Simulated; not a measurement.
Geometry relaxation, with input and output: C (part 2 of 2)

The same run, continued: C (2 atoms in the cell); DFT PBE+D3(BJ), scalar-relativistic, plane waves, PAW, PAW set soft_1, no spin polarisation; cutoff 420 eV, 14×14×14 k-mesh, Gaussian smearing of 0.02 eV. The structure derives from an entry of the Crystallography Open Database.

Geometry of the input (Å; fractional positions):
```
0.0000  2.1270  3.3480
1.2280  0.0000  3.3480
1.2280  2.1270  0.0000
C  0.1667  0.8333  0.1667
C  0.8333  0.1667  0.8333
```

## What the program printed, continued
```
SCF iter   1: F=—  HF=-502.167950 eV  |F-HF|=—  |Δ(HF+E_count)|=         —  Δρ=1.56e-4  dr2=5.95e-6  ethr=9.51e-8  ⟨swp⟩=2.0  Hψ=31068  notcnv=0
preconditioner: auto → none  [insulator: Δε(μ)=0.418 eV  Ē_g=18.366 eV  σ=0.020 eV  W_gap=1.00  n_scr=2 (ndim 8)  ℏωp=24.8 eV  f_vac=0.009  D(μ)=0.00/eV (n_scr^D=0)  ε∞_Penn≈2.8]
SCF iter   2: F=—  HF=-502.167951 eV  |F-HF|=—  |Δ(HF+E_count)|=   1.67e-6  Δρ=7.16e-5  dr2=1.19e-6  ethr=7.44e-8  ⟨swp⟩=1.9  Hψ=4539  notcnv=0
iter 3 did not close the SCF: its close was put off for the readings that it lacked (scf_convergence_deferred on its scf_iter line)
SCF iter   3: F=-502.167951 eV  HF=-502.167951 eV  |F-HF|=5.56e-9  |Δ(HF+E_count)|=   2.01e-7  Δρ=7.84e-6  dr2=6.02e-9  ethr=1.49e-8  ⟨swp⟩=2.8  Hψ=5158  notcnv=0
iter 4 did not close the SCF: its close was put off for the readings that it lacked (scf_convergence_deferred on its scf_iter line)
SCF iter   4: F=-502.167951 eV  HF=-502.167951 eV  |F-HF|=2.68e-11  |Δ(HF+E_count)|=   5.73e-9  Δρ=3.53e-7  dr2=8.07e-12  ethr=7.52e-11  ⟨swp⟩=2.6  Hψ=4764  notcnv=0
iter 5 did not close the SCF: its close was put off for the readings that it lacked (scf_convergence_deferred on its scf_iter line)
SCF iter   5: F=-502.167951 eV  HF=-502.167951 eV  |F-HF|=8.53e-13  |Δ(HF+E_count)|=  3.51e-11  Δρ=6.66e-8  dr2=3.06e-13  ethr=1.00e-12  ⟨swp⟩=1.9  Hψ=4115  notcnv=0
iter 6 did not close the SCF: its close was put off for the readings that it lacked (scf_convergence_deferred on its scf_iter line)
SCF iter   6: F=-502.167951 eV  HF=-502.167951 eV  |F-HF|=5.68e-14  |Δ(HF+E_count)|=  1.48e-12  Δρ=3.24e-9  dr2=7.84e-16  ethr=1.00e-12  ⟨swp⟩=1.0  Hψ=3424  notcnv=0
SCF iter   7: F=-502.167951 eV  HF=-502.167951 eV  |F-HF|=1.14e-13  |Δ(HF+E_count)|=  1.71e-13  Δρ=2.42e-9  dr2=7.37e-16  ethr=1.00e-12  ⟨swp⟩=3.3  Hψ=11784  notcnv=0
SCF 7 converged in 7 iterations: F = -502.167951 eV  dr2 = 7.37e-16
relax step   7: F+E_penalty+E_count = -502.16795099 eV  Δ(F+E_penalty+E_count) = +4.772e-5 eV  max|allowed force component| = 3.952e-4 eV/Å  Δτ_max = 0.0000 Å  P = +0.001 GPa  Ω = 17.905 Å³  energy of the carried Pulay correction = -5.222e-5 eV  (7 SCF iters, accepted)
iter 1 solved again at ethr=6.94e-8 eV; its pass at ethr=3.10e-3 eV (dr2=5.55e-6 eV) is discarded
SCF iter   1: F=—  HF=-502.168009 eV  |F-HF|=—  |Δ(HF+E_count)|=         —  Δρ=8.68e-6  dr2=1.35e-9  ethr=6.94e-8  ⟨swp⟩=3.4  Hψ=33423  notcnv=0
eigensolver tolerance schedule: the retry pair's looser diagonalisation over-reported the residual by 4122.05 of it (diagonalisation noise at 0.10 of the residual, at the tolerance the schedule requests for it); recorded, not acted on — ethr = c·dr2/N_el stays at c = 1.0e-1
preconditioner: auto → none  [insulator: Δε(μ)=0.419 eV  Ē_g=18.367 eV  σ=0.020 eV  W_gap=1.00  n_scr=2 (ndim 8)  ℏωp=24.8 eV  f_vac=0.009  D(μ)=0.00/eV (n_scr^D=0)  ε∞_Penn≈2.8]
SCF iter   2: F=—  HF=-502.168012 eV  |F-HF|=—  |Δ(HF+E_count)|=   2.81e-6  Δρ=4.29e-6  dr2=2.85e-10  ethr=1.68e-11  ⟨swp⟩=2.7  Hψ=5591  notcnv=0
iter 3 did not close the SCF: its close was put off for the readings that it lacked (scf_convergence_deferred on its scf_iter line)
SCF iter   3: F=-502.168012 eV  HF=-502.168012 eV  |F-HF|=1.34e-10  |Δ(HF+E_count)|=   2.07e-8  Δρ=4.09e-7  dr2=4.34e-12  ethr=3.57e-12  ⟨swp⟩=2.1  Hψ=5077  notcnv=0
iter 4 did not close the SCF: its close was put off for the readings that it lacked (scf_convergence_deferred on its scf_iter line)
SCF iter   4: F=-502.168012 eV  HF=-502.168012 eV  |F-HF|=1.36e-12  |Δ(HF+E_count)|=  1.34e-10  Δρ=4.10e-8  dr2=2.40e-13  ethr=1.00e-12  ⟨swp⟩=1.0  Hψ=3442  notcnv=0
iter 5 did not close the SCF: its close was put off for the readings that it lacked (scf_convergence_deferred on its scf_iter line)
SCF iter   5: F=-502.168012 eV  HF=-502.168012 eV  |F-HF|=1.14e-13  |Δ(HF+E_count)|=  1.36e-12  Δρ=4.57e-9  dr2=2.38e-15  ethr=1.00e-12  ⟨swp⟩=1.0  Hψ=3424  notcnv=0
iter 6 did not close the SCF: its close was put off for the readings that it lacked (scf_convergence_deferred on its scf_iter line)
SCF iter   6: F=-502.168012 eV  HF=-502.168012 eV  |F-HF|=1.71e-13  |Δ(HF+E_count)|=    0.00e0  Δρ=1.25e-9  dr2=1.65e-16  ethr=1.00e-12  ⟨swp⟩=1.0  Hψ=3424  notcnv=0
SCF iter   7: F=-502.168012 eV  HF=-502.168012 eV  |F-HF|=0.00e0  |Δ(HF+E_count)|=  1.71e-13  Δρ=3.26e-10  dr2=1.76e-17  ethr=1.00e-12  ⟨swp⟩=2.3  Hψ=9920  notcnv=0
SCF 8 converged in 7 iterations: F = -502.168012 eV  dr2 = 1.76e-17
relax step   8: F+E_penalty+E_count = -502.16801215 eV  Δ(F+E_penalty+E_count) = -6.116e-5 eV  max|allowed force component| = 3.921e-4 eV/Å  Δτ_max = 0.0000 Å  P = +0.003 GPa  Ω = 17.905 Å³  stress off target by 1.30e-2 GPa  SCF on the basis re-selected at this cell (its energy is not comparable with the rows above)  (7 SCF iters)
```

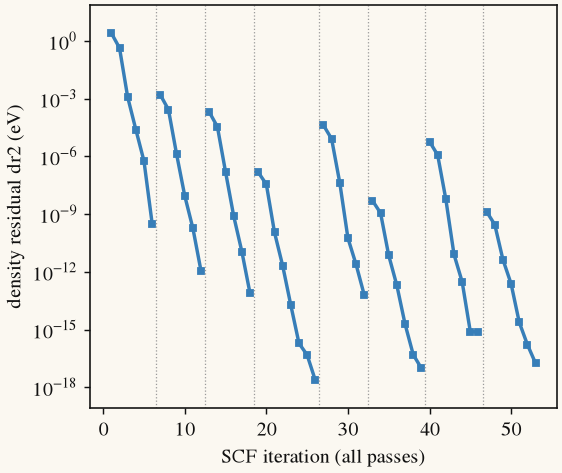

*Convergence of the self-consistent field: density residual dr2 against the SCF iteration. The dotted lines part the SCF passes of the relaxation: geometry steps, rejected trials and re-solves on a re-selected basis.*

The 8 passes take 6 to 8 iterations each, 53 in all.

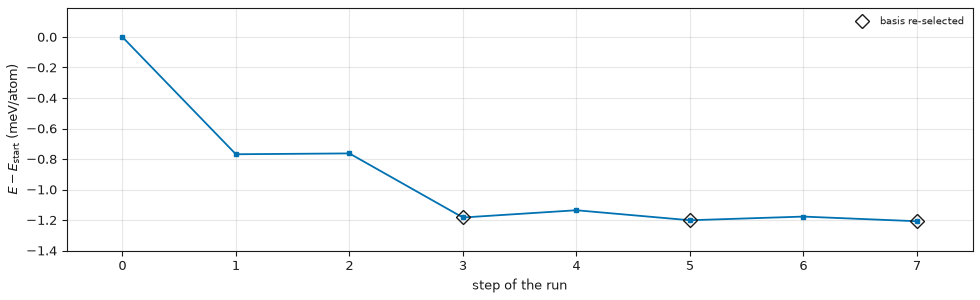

*Progress of the relaxation, step by step (the first geometry is step 0 here and step 1 in the log).*

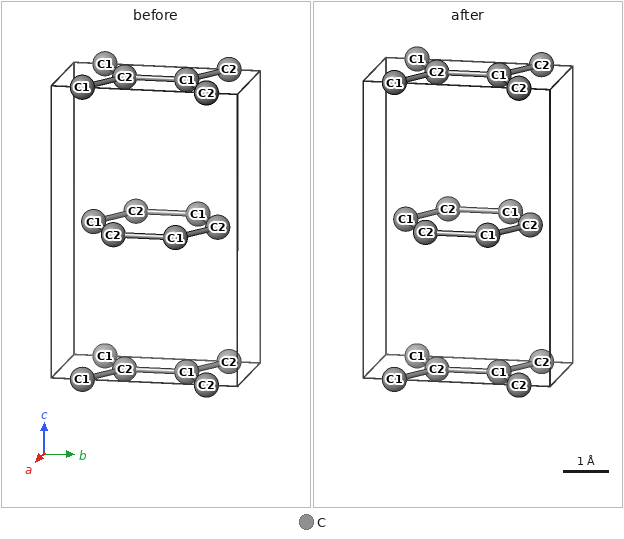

*Before (left) and after (right) the relaxation, at one scale (ball-and-stick view of the cell 4 times as large as that of the calculation, set on its symmetry axes, seen slightly off an axis).*

Over 4 geometry steps the energy falls by 1.2 meV per atom. Largest force component: 0.031 eV/Å at the start, 0.00039 eV/Å at the end. Pressure: 3.37 GPa at the start and 0.00 GPa at the end. 2 further SCFs at an unchanged geometry re-selected the plane-wave basis for the new cell. No atom moves by more than 0.005 Å relative to the cell. Cell: a 2.456 → 2.465 Å (+0.4 %), b 4.254 → 4.269 Å (+0.4 %), c 6.696 → 6.806 Å (+1.6 %). Volume +2.4 %. Among the contacts that change: C1–C2 1.418 → 1.423 Å. The space group stays Fmmm (No. 69). The energy change given includes the shifts at the re-selections in mid-walk, which come without any move. A last SCF at the same geometry on a re-selected plane-wave basis shifts the energy by next to nothing (0.0 meV per atom). (Atoms are counted from 1 in the order of the input.)

```
basis re-selected at this cell: Δ(F+E_penalty+E_count) = -6.116e-5 eV, ΔP = +0.002 GPa vs the last step (what re-selecting the basis moved, of the pressure what is left beyond the Pulay correction that the steps carried, after the strain that the cell walked since its last selection, with what the two solves' SCF thresholds leave and, on support functions, any second-order correction that the steps lacked; it is no measure of the basis error at this ecutwfc). This SCF's stress stands 1.30e-2 GPa from its target on what of the cell is left free (relax.cell.stress_tol is 5.00e-2 GPa) and its largest allowed force component is 3.92e-4 eV/Å (relax.f_tol is 5.00e-3 eV/Å): within both
SCF converged after 7 iterations
Free energy (F): -502.168012 eV
Harris-Foulkes:  -502.168012 eV  (|F-HF|=0.00e0)
Internal energy: -502.168012 eV  (E = F + TS)
E sigma→0 (E₀):  -502.168012 eV
Fermi energy:    7.104708 eV
--- Per-component energies (eV) ---
  E_band       = -18.252421
  E_kinetic    = 177.140576
  E_local      = -300.774071  (includes V_loc(G=0)·N_el)
  E_nonlocal   = 46.888892
  E_hartree    = 94.948791
  E_xc         = -93.959458
  E_vxc        = -115.716354  (∫ρ·V_xc dr)
  E_paw        = -200.202711  (= ΣΔE_a)
  E_vpaw       = -15.689079  (= ΣTr[D̂ρ^β])
  E_aug_tail   = 0.000032  (compensation charges beyond the density's cutoff)
  E_ewald      = -225.902626
  E_disp       = -0.307438  (pairwise vdW)
  E_smearing   = -0.000000  (= −TS)
  E_closure    = 0.000000  (closes the sum)
  Σ components = -502.168012   (vs F -502.168012, Δ=0.00e0)
--- Forces (eV/Å), atoms counted from 1 ---
  atom   1  C      0.00000000     0.00039214     0.00000000
  atom   2  C     -0.00000000    -0.00039214     0.00000000
  max |Σ_I F_I| component: 5.42e-20 eV/Å
--- Stress (GPa, compression-positive) ---
        0.000038      -0.000000      -0.000000
       -0.000000      -0.004988      -0.000000
       -0.000000      -0.000000       0.012983
  P = ⅓ Tr σ = 0.0027 GPa (0.027 kbar)
--- Band table (eV; the first three rows and the last of 428) ---
  k-point 0: bands = ["-12.7972", "0.2133", "3.8397", "3.8463", "11.0212", "15.1897", "15.2710", "18.2231"]
  k-point 1: bands = ["-12.6725", "0.3240", "3.3630", "3.5871", "11.2289", "15.3027", "15.7283", "17.7816"]
  k-point 2: bands = ["-12.2997", "0.6575", "2.1006", "2.9561", "11.8458", "15.3035", "16.5717", "17.1276"]
  k-point 427: bands = ["-12.5281", "-1.6152", "3.8147", "3.8505", "15.1796", "15.2215", "17.0673", "18.3496"]
--- Relaxed structure (5 steps of the walk, 5 accepted, 3 SCFs on fresh bases) ---
  F+E_penalty+E_count = -502.16801215 eV   max|allowed force component| = 3.921e-4 eV/Å   (the final SCF, on the basis selected at the relaxed cell)
  cell:  # Å, volume = 17.9055 Å³
    - [0.0, 2.1345498271118033, 3.403070101621632]
    - [1.2324752579756681, 0.0, 3.403070101621632]
    - [1.2324752579756681, 2.1345498271118033, 0.0]
  atoms:
    - { symbol: C, position: [0.16673060205132711, 0.8332693979486727, 0.16673060205132711] }
    - { symbol: C, position: [0.8332693979486729, 0.16673060205132695, 0.8332693979486729] }
```

## Trajectory as extended XYZ (Å, eV, eV/Å), 8 frames, from step=1 to step=8
```
2
Lattice="0.0000 2.1270 3.3480 1.2280 0.0000 3.3480 1.2280 2.1270 0.0000" Properties=species:S:1:pos:R:3:forces:R:3 step=1 energy=-502.16560 pressure_GPa=3.37
C     1.2280    0.7090    3.3480    0.0000   0.0311   0.0000
C     1.2280    3.5450    3.3480    0.0000  -0.0311   0.0000
2
Lattice="0.0000 2.1323 3.3784 1.2312 0.0000 3.3784 1.2312 2.1323 0.0000" Properties=species:S:1:pos:R:3:forces:R:3 step=2 energy=-502.16713 pressure_GPa=0.92
C     1.2312    0.7109    3.3784    0.0000   0.0144   0.0000
C     1.2312    3.5536    3.3784    0.0000  -0.0144   0.0000
2
Lattice="0.0000 2.1344 3.3886 1.2324 0.0000 3.3886 1.2324 2.1344 0.0000" Properties=species:S:1:pos:R:3:forces:R:3 step=3 energy=-502.16712 pressure_GPa=0.02
C     1.2324    0.7117    3.3886    0.0000   0.0035   0.0000
C     1.2324    3.5571    3.3886    0.0000  -0.0035   0.0000
2
Lattice="0.0000 2.1344 3.3886 1.2324 0.0000 3.3886 1.2324 2.1344 0.0000" Properties=species:S:1:pos:R:3:forces:R:3 step=4 energy=-502.16796 pressure_GPa=0.09
C     1.2324    0.7117    3.3886    0.0000   0.0035   0.0000
C     1.2324    3.5571    3.3886    0.0000  -0.0035   0.0000
2
Lattice="0.0000 2.1346 3.3987 1.2325 0.0000 3.3987 1.2325 2.1346 0.0000" Properties=species:S:1:pos:R:3:forces:R:3 step=5 energy=-502.16787 pressure_GPa=-0.01
C     1.2325    0.7118    3.3987    0.0000  -0.0003   0.0000
C     1.2325    3.5573    3.3987    0.0000   0.0003   0.0000
2
Lattice="0.0000 2.1346 3.3987 1.2325 0.0000 3.3987 1.2325 2.1346 0.0000" Properties=species:S:1:pos:R:3:forces:R:3 step=6 energy=-502.16800 pressure_GPa=-0.00
C     1.2325    0.7118    3.3987    0.0000  -0.0003   0.0000
C     1.2325    3.5573    3.3987    0.0000   0.0003   0.0000
2
Lattice="0.0000 2.1345 3.4031 1.2325 0.0000 3.4031 1.2325 2.1345 0.0000" Properties=species:S:1:pos:R:3:forces:R:3 step=7 energy=-502.16795 pressure_GPa=0.00
C     1.2325    0.7118    3.4031    0.0000   0.0004   0.0000
C     1.2325    3.5573    3.4031    0.0000  -0.0004   0.0000
2
Lattice="0.0000 2.1345 3.4031 1.2325 0.0000 3.4031 1.2325 2.1345 0.0000" Properties=species:S:1:pos:R:3:forces:R:3 step=8 energy=-502.16801 pressure_GPa=0.00
C     1.2325    0.7118    3.4031    0.0000   0.0004   0.0000
C     1.2325    3.5573    3.4031    0.0000  -0.0004   0.0000
```

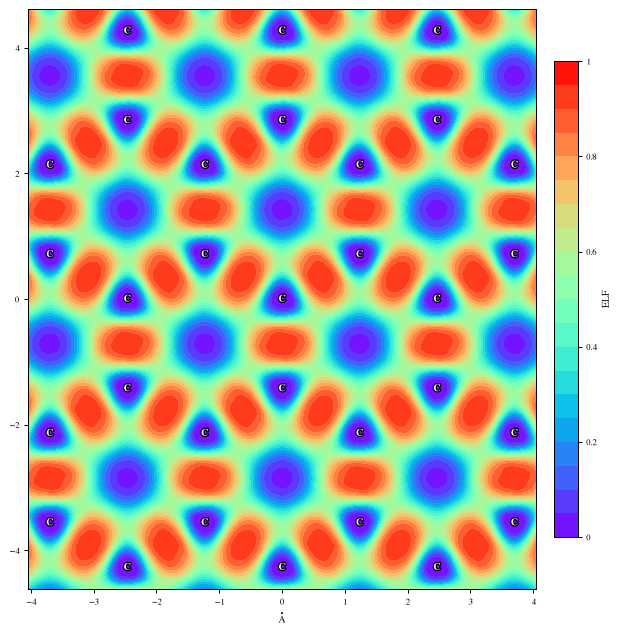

*Electron localisation function on the (001) plane of the conventional cell.*

The plotted fields are those of the smooth pseudo-waves, so they aren't physical inside the PAW spheres.

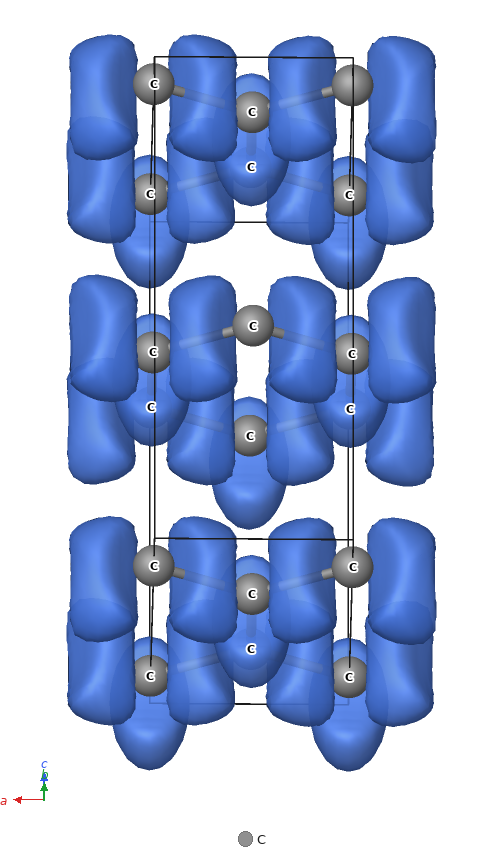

*Isosurface of the electron localisation function at 0.7 (blue), seen at an oblique angle. Only the valence region is drawn (cores and ρ < 0.01 e/Å³ removed). Sticks mark near contacts. The outline is the cell set on symmetry axes.*

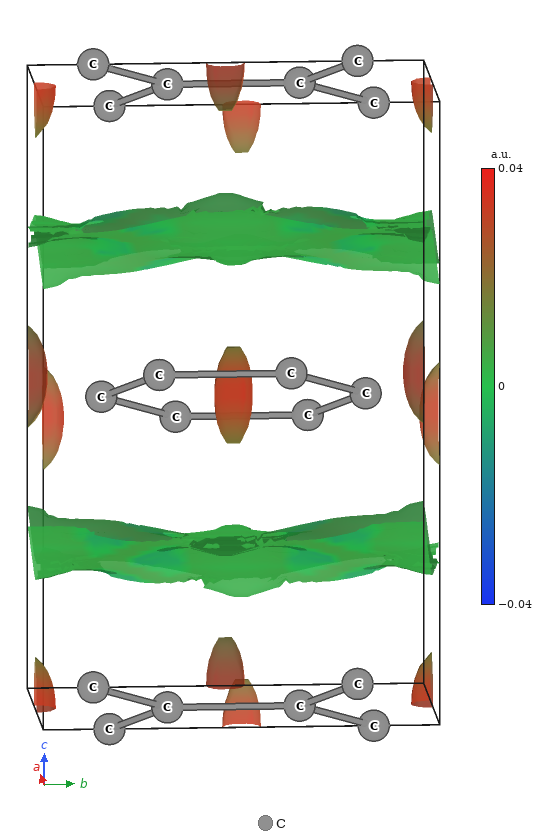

*Non-covalent interaction (NCI) plot: the surface where the reduced density gradient is 0.5, for densities under 0.05 a.u., coloured by sign(λ₂)ρ; seen at an oblique angle. The outline is the cell set on symmetry axes.*

Sheets between layers or molecules: weak, van der Waals-like contact (green) (×2)

## Summary

```tsv
quantity	value
outcome	converged
space group (tolerance 0.01 Å)	Fmmm (69)
electrons treated	8
free energy	−502.1680 eV
Fermi energy	7.105 eV
gap on the k-point mesh	0.42 eV
pressure	0.00 GPa
final volume	17.91 Å³
largest force (length of the vector) at the end	under 0.001 eV/Å
final cell	a = 4.017 Å, b = 3.619 Å, c = 2.465 Å, α = 80.20°, β = 62.60°, γ = 37.20°
hardware	2 threads of Arm Neoverse N1, 98 GiB of memory available, shared host
wall time	41 s (CPU time 80 s)
peak memory	0.36 GiB
```
